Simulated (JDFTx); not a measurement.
Geometry relaxation of CsPbCl3 (part 2 of 3)

CsPbCl3 (5 atoms in the cell); Kohn-Sham DFT of a periodic cell, PBE, SG15-PBE-1.2, no spin polarisation (JDFTx 1.7.0 (patched build)); cutoff 1088.45 eV, 1×1×1 k-mesh, fermi-dirac of 0.05 eV. The structure derives from an entry of the Crystallography Open Database. The settings are looser than a standard set-up, so the numbers are not reference values.

Geometry of the input (Å; fractional positions):
```
5.6050  0.0000  0.0000
0.0000  5.6050  0.0000
0.0000  0.0000  5.6050
Pb 0.5000  0.5000  0.5000
Cs 0.0000  0.0000  0.0000
Cl 0.5000  0.0000  0.5000
Cl 0.0000  0.5000  0.5000
Cl 0.5000  0.5000  0.0000
```

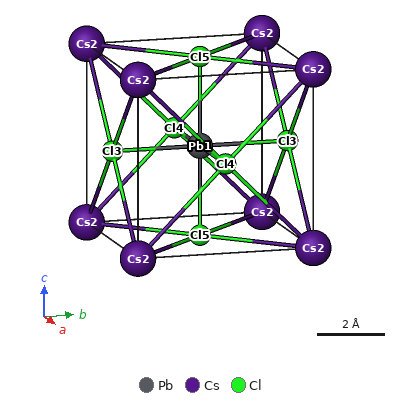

**Figure 1.** The geometry at step 3 of the log (ball-and-stick view of the cell of the calculation, seen slightly off an axis; atoms are numbered from 1 in the order of the input).

Log, continued
```
-------- Electronic minimization -----------
Will mix electronic density at each iteration.
	FillingsUpdate:  mu: +0.221751802  nElectrons: 44.000000
	FillingsUpdate:  mu: +0.224598575  nElectrons: 44.000000
SCF: Cycle:  0   F: -122.330742451420335   dF: -6.623e-04   |Residual|: 2.244e-02   |deigs|: 3.274e-05
	FillingsUpdate:  mu: +0.224512957  nElectrons: 44.000000
SCF: Cycle:  1   F: -122.330988747311096   dF: -2.463e-04   |Residual|: 9.090e-03   |deigs|: 1.940e-03
	FillingsUpdate:  mu: +0.224449194  nElectrons: 44.000000
SCF: Cycle:  2   F: -122.331052108002069   dF: -6.336e-05   |Residual|: 1.277e-03   |deigs|: 1.486e-03
	FillingsUpdate:  mu: +0.224430732  nElectrons: 44.000000
SCF: Cycle:  3   F: -122.331053870693012   dF: -1.763e-06   |Residual|: 4.627e-04   |deigs|: 1.153e-04
	FillingsUpdate:  mu: +0.224404698  nElectrons: 44.000000
SCF: Cycle:  4   F: -122.331054242642523   dF: -3.719e-07   |Residual|: 1.770e-04   |deigs|: 1.390e-04
	FillingsUpdate:  mu: +0.224396947  nElectrons: 44.000000
SCF: Cycle:  5   F: -122.331054293232242   dF: -5.059e-08   |Residual|: 1.085e-04   |deigs|: 3.765e-05
	FillingsUpdate:  mu: +0.224397866  nElectrons: 44.000000
SCF: Cycle:  6   F: -122.331054312011801   dF: -1.878e-08   |Residual|: 3.578e-05   |deigs|: 9.759e-06
	FillingsUpdate:  mu: +0.224400149  nElectrons: 44.000000
SCF: Cycle:  7   F: -122.331054316741671   dF: -4.730e-09   |Residual|: 1.210e-05   |deigs|: 1.206e-05
	FillingsUpdate:  mu: +0.224401285  nElectrons: 44.000000
SCF: Cycle:  8   F: -122.331054317951484   dF: -1.210e-09   |Residual|: 9.977e-06   |deigs|: 1.757e-06
	FillingsUpdate:  mu: +0.224402071  nElectrons: 44.000000
SCF: Cycle:  9   F: -122.331054318468603   dF: -5.171e-10   |Residual|: 7.576e-06   |deigs|: 2.327e-06
	FillingsUpdate:  mu: +0.224402223  nElectrons: 44.000000
SCF: Cycle: 10   F: -122.331054318817678   dF: -3.491e-10   |Residual|: 3.041e-06   |deigs|: 1.070e-06
SCF: Converged (|Delta E|<1.000000e-09 for 2 iters).

Setting wave functions to eigenvectors of Hamiltonian
# Lattice vectors:
R =
[      10.5502            0            0  ]
[            0      10.5502            0  ]
[            0            0      10.5502  ]
unit cell volume = 1174.31

# Strain tensor in Cartesian coordinates:
[  -0.00393891            0            0  ]
[            0  -0.00393891            0  ]
[            0            0  -0.00393891  ]

# Stress tensor in Cartesian coordinates [Eh/a0^3]:
[  4.27583e-05            0            0  ]
[            0  4.27583e-05            0  ]
[            0            0  4.27583e-05  ]

# Ionic positions in lattice coordinates:
ion Pb   0.500000000000000   0.500000000000000   0.500000000000000 1
ion Cs   0.000000000000000   0.000000000000000   0.000000000000000 1
ion Cl   0.500000000000000   0.000000000000000   0.500000000000000 1
ion Cl   0.000000000000000   0.500000000000000   0.500000000000000 1
ion Cl   0.500000000000000   0.500000000000000   0.000000000000000 1

# Forces in Cartesian coordinates:
force Pb  -0.000000000000000  -0.000000000000000  -0.000000000000000 1
force Cs   0.000000000000000  -0.000000000000000   0.000000000000000 1
force Cl   0.000000000000000   0.000000000000000   0.000000000000000 1
force Cl  -0.000000000000000  -0.000000000000000  -0.000000000000000 1
force Cl   0.000000000000000   0.000000000000000  -0.000000000000000 1

# Energy components:
   Eewald =      -87.8166130341706577
       EH =       32.1744183286925605
     Eloc =      -92.4988087141576756
      Enl =       -3.9941059116756801
      Exc =      -19.0156136612890521
       KE =       48.8196686737828358
-------------------------------------
     Etot =     -122.3310543188176780
       TS =        0.0000000000000002
-------------------------------------
        F =     -122.3310543188176780

LatticeMinimize: Iter:   1  F: -122.331054318817678  |grad|_K:  8.211e-03  alpha:  7.000e+00  linmin: -1.000e+00

-------- Electronic minimization -----------
Will mix electronic density at each iteration.
	FillingsUpdate:  mu: +0.224402223  nElectrons: 44.000000
	FillingsUpdate:  mu: +0.244256742  nElectrons: 44.000000
SCF: Cycle:  0   F: -122.317735456980358   dF: -3.064e-02   |Residual|: 1.527e-01   |deigs|: 1.462e-03
	FillingsUpdate:  mu: +0.243743035  nElectrons: 44.000000
SCF: Cycle:  1   F: -122.329198010763520   dF: -1.146e-02   |Residual|: 6.148e-02   |deigs|: 1.296e-02
	FillingsUpdate:  mu: +0.243391375  nElectrons: 44.000000
[... 17 further cycles ...]
SCF: Cycle: 19   F: -122.332133976311127   dF: -1.609e-10   |Residual|: 5.189e-06   |deigs|: 1.175e-06
	FillingsUpdate:  mu: +0.242828117  nElectrons: 44.000000
SCF: Cycle: 20   F: -122.332133976317436   dF: -6.310e-12   |Residual|: 2.590e-06   |deigs|: 1.662e-07
SCF: Converged (|Delta E|<1.000000e-09 for 2 iters).

Setting wave functions to eigenvectors of Hamiltonian
# Lattice vectors:
R =
[      10.3908            0            0  ]
[            0      10.3908            0  ]
[            0            0      10.3908  ]
unit cell volume = 1121.88

# Strain tensor in Cartesian coordinates:
[   -0.0189889            0            0  ]
[            0   -0.0189889            0  ]
[            0            0   -0.0189889  ]

# Stress tensor in Cartesian coordinates [Eh/a0^3]:
[ -3.65988e-06            0            0  ]
[            0 -3.65988e-06            0  ]
[            0            0 -3.65988e-06  ]

# Ionic positions in lattice coordinates:
ion Pb   0.500000000000000   0.500000000000000   0.500000000000000 1
ion Cs   0.000000000000000  -0.000000000000000   0.000000000000000 1
ion Cl   0.500000000000000  -0.000000000000000   0.500000000000000 1
ion Cl   0.000000000000000   0.500000000000000   0.500000000000000 1
ion Cl   0.500000000000000   0.500000000000000   0.000000000000000 1

# Forces in Cartesian coordinates:
force Pb  -0.000000000000000  -0.000000000000000   0.000000000000000 1
force Cs  -0.000000000000000  -0.000000000000000  -0.000000000000000 1
force Cl  -0.000000000000000  -0.000000000000000  -0.000000000000000 1
force Cl  -0.000000000000000  -0.000000000000000  -0.000000000000000 1
force Cl  -0.000000000000000   0.000000000000000  -0.000000000000000 1

# Energy components:
   Eewald =      -89.1638307780226711
       EH =       31.5166565229378541
     Eloc =      -90.5536270204814286
      Enl =       -3.9554668219464588
      Exc =      -19.0523975508508876
       KE =       48.8765316720461485
-------------------------------------
     Etot =     -122.3321339763174365
       TS =        0.0000000000000002
-------------------------------------
        F =     -122.3321339763174365

LatticeMinimize: Iter:   2  F: -122.332133976317436  |grad|_K:  6.714e-04  alpha:  1.000e+00  linmin:  1.000e+00

-------- Electronic minimization -----------
Will mix electronic density at each iteration.
	FillingsUpdate:  mu: +0.242828117  nElectrons: 44.000000
	FillingsUpdate:  mu: +0.241337281  nElectrons: 44.000000
SCF: Cycle:  0   F: -122.332065082774392   dF: -1.642e-04   |Residual|: 1.112e-02   |deigs|: 8.039e-06
	FillingsUpdate:  mu: +0.241384702  nElectrons: 44.000000
SCF: Cycle:  1   F: -122.332123570449511   dF: -5.849e-05   |Residual|: 4.598e-03   |deigs|: 9.581e-04
	FillingsUpdate:  mu: +0.241417902  nElectrons: 44.000000
[... 6 further cycles ...]
SCF: Cycle:  8   F: -122.332140630828889   dF: -9.006e-10   |Residual|: 5.916e-06   |deigs|: 3.920e-06
	FillingsUpdate:  mu: +0.241436926  nElectrons: 44.000000
SCF: Cycle:  9   F: -122.332140631120566   dF: -2.917e-10   |Residual|: 2.329e-06   |deigs|: 1.184e-06
SCF: Converged (|Delta E|<1.000000e-09 for 2 iters).

Setting wave functions to eigenvectors of Hamiltonian
# Lattice vectors:
R =
[      10.4025            0            0  ]
[            0      10.4025            0  ]
[            0            0      10.4025  ]
unit cell volume = 1125.66

# Strain tensor in Cartesian coordinates:
[   -0.0178871            0            0  ]
[            0   -0.0178871            0  ]
[            0            0   -0.0178871  ]

# Stress tensor in Cartesian coordinates [Eh/a0^3]:
[  1.30425e-07            0            0  ]
[            0  1.30425e-07            0  ]
[            0            0  1.30425e-07  ]

# Ionic positions in lattice coordinates:
ion Pb   0.500000000000000   0.500000000000000   0.500000000000000 1
ion Cs   0.000000000000000  -0.000000000000000   0.000000000000000 1
ion Cl   0.500000000000000  -0.000000000000000   0.500000000000000 1
ion Cl   0.000000000000000   0.500000000000000   0.500000000000000 1
ion Cl   0.500000000000000   0.500000000000000  -0.000000000000000 1

# Forces in Cartesian coordinates:
force Pb  -0.000000000000000   0.000000000000000  -0.000000000000000 1
force Cs   0.000000000000000   0.000000000000000   0.000000000000000 1
force Cl   0.000000000000000   0.000000000000000   0.000000000000000 1
force Cl  -0.000000000000000  -0.000000000000000   0.000000000000000 1
force Cl   0.000000000000000  -0.000000000000000   0.000000000000000 1

# Energy components:
   Eewald =      -89.0638063876545800
       EH =       31.5649979750549896
     Eloc =      -90.6974720484163583
      Enl =       -3.9583816160737584
      Exc =      -19.0495947423078569
       KE =       48.8721161882769621
-------------------------------------
     Etot =     -122.3321406311205664
       TS =        0.0000000000000002
-------------------------------------
        F =     -122.3321406311205664

LatticeMinimize: Iter:   3  F: -122.332140631120566  |grad|_K:  2.401e-05  alpha:  1.000e+00  linmin:  1.000e+00

-------- Electronic minimization -----------
Will mix electronic density at each iteration.
	FillingsUpdate:  mu: +0.241436926  nElectrons: 44.000000
	FillingsUpdate:  mu: +0.241486893  nElectrons: 44.000000
SCF: Cycle:  0   F: -122.332140535947360   dF: -1.702e-07   |Residual|: 3.737e-04   |deigs|: 8.776e-09
	FillingsUpdate:  mu: +0.241485111  nElectrons: 44.000000
SCF: Cycle:  1   F: -122.332140617676387   dF: -8.173e-08   |Residual|: 1.583e-04   |deigs|: 3.267e-05
	FillingsUpdate:  mu: +0.241484104  nElectrons: 44.000000
[... 2 further cycles ...]
SCF: Cycle:  4   F: -122.332140639323299   dF: -2.143e-10   |Residual|: 4.418e-06   |deigs|: 3.206e-06
	FillingsUpdate:  mu: +0.241483565  nElectrons: 44.000000
SCF: Cycle:  5   F: -122.332140639343635   dF: -2.034e-11   |Residual|: 2.590e-06   |deigs|: 4.145e-07
SCF: Converged (|Delta E|<1.000000e-09 for 2 iters).

Setting wave functions to eigenvectors of Hamiltonian
# Lattice vectors:
R =
[      10.4021            0            0  ]
[            0      10.4021            0  ]
[            0            0      10.4021  ]
unit cell volume = 1125.53

# Strain tensor in Cartesian coordinates:
[   -0.0179243            0            0  ]
[            0   -0.0179243            0  ]
[            0            0   -0.0179243  ]

# Stress tensor in Cartesian coordinates [Eh/a0^3]:
[ -1.60342e-08            0            0  ]
[            0 -1.60342e-08            0  ]
[            0            0 -1.60342e-08  ]

# Ionic positions in lattice coordinates:
ion Pb   0.500000000000000   0.500000000000000   0.500000000000000 1
ion Cs   0.000000000000000  -0.000000000000000  -0.000000000000000 1
ion Cl   0.500000000000000  -0.000000000000000   0.500000000000000 1
ion Cl   0.000000000000000   0.500000000000000   0.500000000000000 1
ion Cl   0.500000000000000   0.500000000000000  -0.000000000000000 1

# Forces in Cartesian coordinates:
force Pb  -0.000000000000000  -0.000000000000000  -0.000000000000000 1
force Cs   0.000000000000000  -0.000000000000000   0.000000000000000 1
force Cl  -0.000000000000000   0.000000000000000   0.000000000000000 1
force Cl   0.000000000000000  -0.000000000000000  -0.000000000000000 1
force Cl   0.000000000000000  -0.000000000000000  -0.000000000000000 1

# Energy components:
   Eewald =      -89.0671757256293546
       EH =       31.5633528099648650
     Eloc =      -90.6925839109123899
      Enl =       -3.9583118384036915
      Exc =      -19.0496885934688400
       KE =       48.8722666191057797
-------------------------------------
     Etot =     -122.3321406393436348
       TS =        0.0000000000000002
-------------------------------------
        F =     -122.3321406393436348

LatticeMinimize: Iter:   4  F: -122.332140639343635  |grad|_K:  2.951e-06  alpha:  1.000e+00  linmin:  1.000e+00

-------- Electronic minimization -----------
Will mix electronic density at each iteration.
	FillingsUpdate:  mu: +0.241483565  nElectrons: 44.000000
	FillingsUpdate:  mu: +0.241478321  nElectrons: 44.000000
SCF: Cycle:  0   F: -122.332140637624860   dF: -1.456e-09   |Residual|: 2.695e-05   |deigs|: 8.065e-11
	FillingsUpdate:  mu: +0.241478316  nElectrons: 44.000000
SCF: Cycle:  1   F: -122.332140638505948   dF: -8.811e-10   |Residual|: 2.837e-05   |deigs|: 2.001e-06
	FillingsUpdate:  mu: +0.241478374  nElectrons: 44.000000
SCF: Cycle:  2   F: -122.332140638896533   dF: -3.906e-10   |Residual|: 2.176e-05   |deigs|: 9.732e-07
SCF: Converged (|Delta E|<1.000000e-09 for 2 iters).

Setting wave functions to eigenvectors of Hamiltonian
LatticeMinimize: 	Wolfe criterion not satisfied: alpha: 1  (E-E0)/|gdotd0|: 2.05274  gdotd/gdotd0: -8.8834 (taking cubic step)

-------- Electronic minimization -----------
Will mix electronic density at each iteration.
	FillingsUpdate:  mu: +0.241478374  nElectrons: 44.000000
	FillingsUpdate:  mu: +0.241482162  nElectrons: 44.000000
SCF: Cycle:  0   F: -122.332140637841917   dF: -1.229e-09   |Residual|: 2.304e-05   |deigs|: 6.072e-11
	FillingsUpdate:  mu: +0.241482114  nElectrons: 44.000000
SCF: Cycle:  1   F: -122.332140638476375   dF: -6.345e-10   |Residual|: 2.915e-05   |deigs|: 1.647e-06
	FillingsUpdate:  mu: +0.241482078  nElectrons: 44.000000
SCF: Cycle:  2   F: -122.332140638749564   dF: -2.732e-10   |Residual|: 2.636e-05   |deigs|: 4.196e-07
SCF: Converged (|Delta E|<1.000000e-09 for 2 iters).

Setting wave functions to eigenvectors of Hamiltonian
LatticeMinimize: 	Wolfe criterion not satisfied: alpha: 0.367835  (E-E0)/|gdotd0|: 2.72751  gdotd/gdotd0: 9.49013 (taking cubic step)

-------- Electronic minimization -----------
Will mix electronic density at each iteration.
	FillingsUpdate:  mu: +0.241482078  nElectrons: 44.000000
	FillingsUpdate:  mu: +0.241483324  nElectrons: 44.000000
SCF: Cycle:  0   F: -122.332140639172678   dF: -5.485e-11   |Residual|: 3.375e-06   |deigs|: 0.000e+00
	FillingsUpdate:  mu: +0.241483398  nElectrons: 44.000000
SCF: Cycle:  1   F: -122.332140639229721   dF: -5.704e-11   |Residual|: 9.354e-06   |deigs|: 3.694e-07
SCF: Converged (|Delta E|<1.000000e-09 for 2 iters).

Setting wave functions to eigenvectors of Hamiltonian
LatticeMinimize: 	Wolfe criterion not satisfied: alpha: 0.00554592  (E-E0)/|gdotd0|: 0.523006  gdotd/gdotd0: -1.40567 (taking cubic step)

-------- Electronic minimization -----------
Will mix electronic density at each iteration.
	FillingsUpdate:  mu: +0.241483398  nElectrons: 44.000000
	FillingsUpdate:  mu: +0.241483771  nElectrons: 44.000000
SCF: Cycle:  0   F: -122.332140639273845   dF: -4.708e-11   |Residual|: 3.218e-06   |deigs|: 0.000e+00
	FillingsUpdate:  mu: +0.241483700  nElectrons: 44.000000
SCF: Cycle:  1   F: -122.332140639246362   dF: +2.748e-11   |Residual|: 7.919e-06   |deigs|: 3.639e-07
	FillingsUpdate:  mu: +0.241483741  nElectrons: 44.000000
SCF: Cycle:  2   F: -122.332140639174924   dF: +7.144e-11   |Residual|: 1.033e-05   |deigs|: 3.254e-07
	FillingsUpdate:  mu: +0.241483569  nElectrons: 44.000000
SCF: Cycle:  3   F: -122.332140639348779   dF: -1.739e-10   |Residual|: 1.118e-06   |deigs|: 1.421e-06
	FillingsUpdate:  mu: +0.241483576  nElectrons: 44.000000
SCF: Cycle:  4   F: -122.332140639351024   dF: -2.245e-12   |Residual|: 1.154e-06   |deigs|: 4.808e-08
SCF: Converged (|Delta E|<1.000000e-09 for 2 iters).

Setting wave functions to eigenvectors of Hamiltonian
# Lattice vectors:
R =
[      10.4021            0            0  ]
[            0      10.4021            0  ]
[            0            0      10.4021  ]
unit cell volume = 1125.53

# Strain tensor in Cartesian coordinates:
[   -0.0179243            0            0  ]
[            0   -0.0179243            0  ]
[            0            0   -0.0179243  ]

# Stress tensor in Cartesian coordinates [Eh/a0^3]:
[ -2.96701e-09            0            0  ]
[            0 -2.96701e-09            0  ]
[            0            0 -2.96701e-09  ]

# Ionic positions in lattice coordinates:
ion Pb   0.500000000000000   0.500000000000000   0.500000000000000 1
ion Cs   0.000000000000000  -0.000000000000000  -0.000000000000000 1
ion Cl   0.500000000000000  -0.000000000000000   0.500000000000000 1
ion Cl   0.000000000000000   0.500000000000000   0.500000000000000 1
ion Cl   0.500000000000000   0.500000000000000  -0.000000000000000 1

# Forces in Cartesian coordinates:
force Pb  -0.000000000000000  -0.000000000000000  -0.000000000000000 1
force Cs   0.000000000000000  -0.000000000000000  -0.000000000000000 1
force Cl   0.000000000000000   0.000000000000000  -0.000000000000000 1
force Cl  -0.000000000000000   0.000000000000000  -0.000000000000000 1
force Cl   0.000000000000000  -0.000000000000000  -0.000000000000000 1

# Energy components:
   Eewald =      -89.0671757232218226
       EH =       31.5633577322075602
     Eloc =      -90.6925735855499937
      Enl =       -3.9583243655937963
      Exc =      -19.0496877211775200
       KE =       48.8722630239845515
-------------------------------------
     Etot =     -122.3321406393510244
       TS =        0.0000000000000002
-------------------------------------
        F =     -122.3321406393510244

LatticeMinimize: Iter:   5  F: -122.332140639351024  |grad|_K:  5.461e-07  alpha:  9.798e-06  linmin: -1.000e+00
LatticeMinimize: Converged (|Delta F|<1.000000e-06 for 2 iters).

Dumping 'run.eigStats' ...
	eMin: -0.611093 at state 0 ( [ +0.000000 +0.000000 +0.000000 ] spin 0 )
	HOMO: +0.084768 at state 0 ( [ +0.000000 +0.000000 +0.000000 ] spin 0 )
	mu  : +0.241484
	LUMO: +0.303863 at state 0 ( [ +0.000000 +0.000000 +0.000000 ] spin 0 )
	eMax: +0.430299 at state 0 ( [ +0.000000 +0.000000 +0.000000 ] spin 0 )
	HOMO-LUMO gap: +0.219095
	Optical gap  : +0.219095 at state 0 ( [ +0.000000 +0.000000 +0.000000 ] spin 0 )
Done!
```

Trajectory as extended XYZ (Å, eV, eV/Å), 6 frames, from step=0 to step=5
```
5
Lattice="5.6050 0.0000 0.0000 0.0000 5.6050 0.0000 0.0000 0.0000 5.6050" Properties=species:S:1:pos:R:3:forces:R:3 step=0 energy=-3328.77928
Pb    2.8025    2.8025    2.8025    0.0000   0.0000   0.0000
Cs    0.0000    0.0000    0.0000    0.0000   0.0000   0.0000
Cl    2.8025    0.0000    2.8025    0.0000   0.0000   0.0000
Cl    0.0000    2.8025    2.8025    0.0000   0.0000   0.0000
Cl    2.8025    2.8025    0.0000    0.0000   0.0000   0.0000
5
Lattice="5.5829 0.0000 0.0000 0.0000 5.5829 0.0000 0.0000 0.0000 5.5829" Properties=species:S:1:pos:R:3:forces:R:3 step=1 energy=-3328.79757
Pb    2.7915    2.7915    2.7915    0.0000   0.0000   0.0000
Cs    0.0000    0.0000    0.0000    0.0000   0.0000   0.0000
Cl    2.7915    0.0000    2.7915    0.0000   0.0000   0.0000
Cl    0.0000    2.7915    2.7915    0.0000   0.0000   0.0000
Cl    2.7915    2.7915    0.0000    0.0000   0.0000   0.0000
5
Lattice="5.4986 0.0000 0.0000 0.0000 5.4986 0.0000 0.0000 0.0000 5.4986" Properties=species:S:1:pos:R:3:forces:R:3 step=2 energy=-3328.82695
Pb    2.7493    2.7493    2.7493    0.0000   0.0000   0.0000
Cs    0.0000    0.0000    0.0000    0.0000   0.0000   0.0000
Cl    2.7493    0.0000    2.7493    0.0000   0.0000   0.0000
Cl    0.0000    2.7493    2.7493    0.0000   0.0000   0.0000
Cl    2.7493    2.7493    0.0000    0.0000   0.0000   0.0000
5
Lattice="5.5048 0.0000 0.0000 0.0000 5.5048 0.0000 0.0000 0.0000 5.5048" Properties=species:S:1:pos:R:3:forces:R:3 step=3 energy=-3328.82713
Pb    2.7524    2.7524    2.7524    0.0000   0.0000   0.0000
Cs    0.0000    0.0000    0.0000    0.0000   0.0000   0.0000
Cl    2.7524    0.0000    2.7524    0.0000   0.0000   0.0000
Cl    0.0000    2.7524    2.7524    0.0000   0.0000   0.0000
Cl    2.7524    2.7524    0.0000    0.0000   0.0000   0.0000
5
Lattice="5.5046 0.0000 0.0000 0.0000 5.5046 0.0000 0.0000 0.0000 5.5046" Properties=species:S:1:pos:R:3:forces:R:3 step=4 energy=-3328.82713
Pb    2.7523    2.7523    2.7523    0.0000   0.0000   0.0000
Cs    0.0000    0.0000    0.0000    0.0000   0.0000   0.0000
Cl    2.7523    0.0000    2.7523    0.0000   0.0000   0.0000
Cl    0.0000    2.7523    2.7523    0.0000   0.0000   0.0000
Cl    2.7523    2.7523    0.0000    0.0000   0.0000   0.0000
5
Lattice="5.5046 0.0000 0.0000 0.0000 5.5046 0.0000 0.0000 0.0000 5.5046" Properties=species:S:1:pos:R:3:forces:R:3 step=5 energy=-3328.82713
Pb    2.7523    2.7523    2.7523    0.0000   0.0000   0.0000
Cs    0.0000    0.0000    0.0000    0.0000   0.0000   0.0000
Cl    2.7523    0.0000    2.7523    0.0000   0.0000   0.0000
Cl    0.0000    2.7523    2.7523    0.0000   0.0000   0.0000
Cl    2.7523    2.7523    0.0000    0.0000   0.0000   0.0000
```

Command: `jdftx -c 1 -i CsPbCl3.in -o CsPbCl3.out`.
